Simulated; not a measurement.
One cell, run at 5 values of the plane-wave cutoff (density cutoff scaled with it).
System: AgI (Fm-3m, 2 atoms in the cell).
Method: DFT, PBE, PAW with the program's default frozen-core files, scalar-relativistic; 8×8×8 k-mesh, Fermi–Dirac smearing of 0.02 eV.
ΔE is the free energy less its value at the largest setting, 800 eV.
Dashed lines or grey bands mark the tolerance: 1 meV/atom and 0.1 GPa.
On logarithmic panels, open markers lie below the reference value and filled ones above.
The pressure holds the program's Pulay correction for the finite basis; without it, low cutoffs would be much further off.
Values: 150 eV, 350 eV, 500 eV, 600 eV and 800 eV.

How do the results converge (to 1 meV/atom and 0.1 GPa)?

The free energy is within 1 meV/atom of the largest setting's value from 500 eV on. It is off by 69000 meV/atom at 150 eV and 4.9 meV/atom at 350 eV (always above it). The pressure is within 0.1 GPa of the largest setting's value from 350 eV on. It is off by 17 GPa at 150 eV. The smaller bases give higher energies, which fall towards the limit as the basis grows.

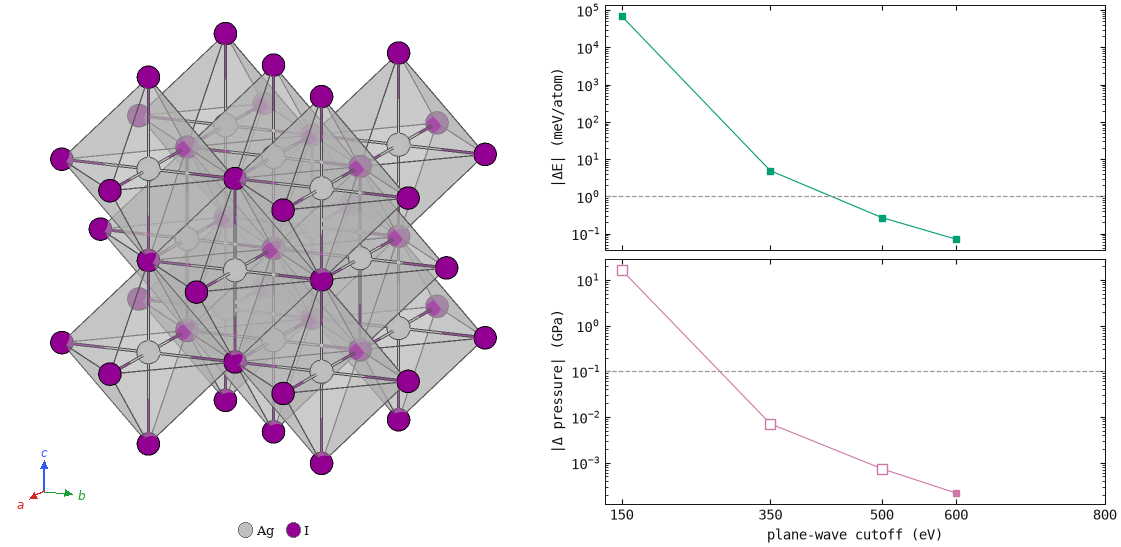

Beside the plot: the structure in its conventional cell.

Cost: 5 timed runs behind this (inputs of 2 atoms) needed 3.9 to 8 s of wall time each (median 5.5 s), on one thread of Arm Neoverse V1. Launch command: `dft run input.yaml --threads 1 --pin off --max-ram 2048MiB --backend cpu --events-out ev --progress --plain --runs-dir out`. The hosts were shared with other jobs. The program was a development build.
